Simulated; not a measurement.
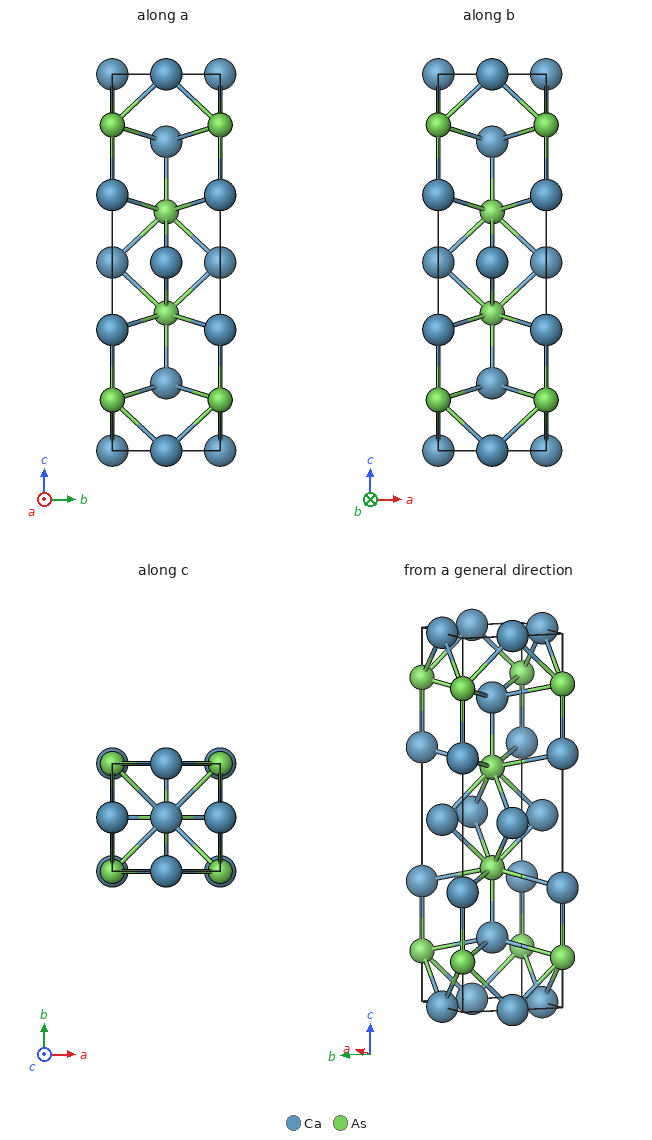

Ball-and-stick representation of a periodic structure, projected along the a axis, along the b axis, along the c axis and from a general direction. Atoms at the boundary of the conventional unit cell (the box) are drawn once for each face, edge or corner they touch.

What ratio of elements does the structure have?

Ca2As. The cell holds 8 Ca, 4 As, counting shared atoms by their share.

Give the crystal system and centring.

Body-centred tetragonal.

Determine the space group.

I4/mmm (No. 139), with Ca on 4c, Ca on 4e and As on 4e.

Which atoms are bonded to As?

Nine Ca.

Does the bonding give isolated units, chains, sheets or a framework?

The bonds build a three-dimensional framework.

The structure was taken from a structure based on an entry of the Crystallography Open Database. It was relaxed at fixed volume with DFT PBE, scalar-relativistic, plane waves, PAW.

Time and hardware: the PBE fixed-volume relaxation behind this (6 atoms in its input) took 4 min on one thread (processor not recorded). The program was a development build.
